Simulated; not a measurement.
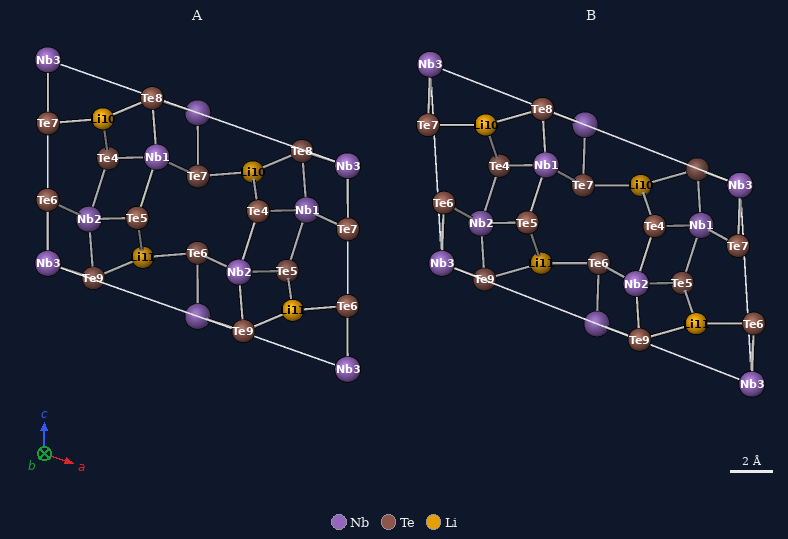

Two geometries of a crystal of Li$_{2}$Nb$_{3}$Te$_{6}$ (set up in C2/m) (coarse preliminary run), drawn at one scale. One is the start of a relaxation, the other its converged end. A ball-and-stick model of the conventional cell (2 times the calculation's cell), seen along the b axis. Lengths and directions refer to the drawn axes.

Computed with DFT PBE+D3(BJ), scalar-relativistic, plane waves, PAW. (plane-wave cutoff 420 eV; k-point mesh 6 × 6 × 2; occupations gaussian; smearing width 0.1 eV; no spin polarisation; cell and atoms relaxed; force threshold 0.0325 eV/Å; at most 70 steps)

### Which geometry has the lower energy?

Structure B is the relaxed one. Case: 2 Li put on empty site 2 of 1 host cells, relaxed. The largest moves relative to the cell, 0.29 Å, are those of Te6 and Te7. Te7 goes along [−3 0 −1]. Largest moves by element: Te 0.29 Å, Li 0.17 Å, Nb 0.04 Å. The volume changes by −5.1 %, with a 15.218 → 15.922 Å (+4.6 %), b 3.814 → 3.664 Å (−3.9 %), c 9.740 → 9.537 Å (−2.1 %), β 109.5° → 114.7°. Among the contacts that change: Te8–Te9 3.576 → 4.042 Å, Te8–Li10 2.560 → 2.822 Å, Nb1–Nb3 3.461 → 3.250 Å, Nb1–Te5 3.057 → 2.892 Å. Among the angles between lasting bonds that change: Te4–Li10–Te8 100.5° → 87.8°, Te4–Li10–Te7 92.3° → 103.9°, Nb1–Te4–Li10 67.1° → 75.7°. The space group stays C2/m (No. 12). The energy falls by 133 meV per atom in 5 accepted moves (6 points after the start). The largest force component goes from 2 to 0.025 eV/Å. Pressure: −7.28 GPa at the start and 0.03 GPa at the end. At 1 point the geometry stayed and the basis and grid were re-selected for the new cell (energy shift of 0.2 meV per atom at most each time). Cost: 120 s on 2 threads of Arm Neoverse V2 (shared host), peak memory 0.86 GiB.
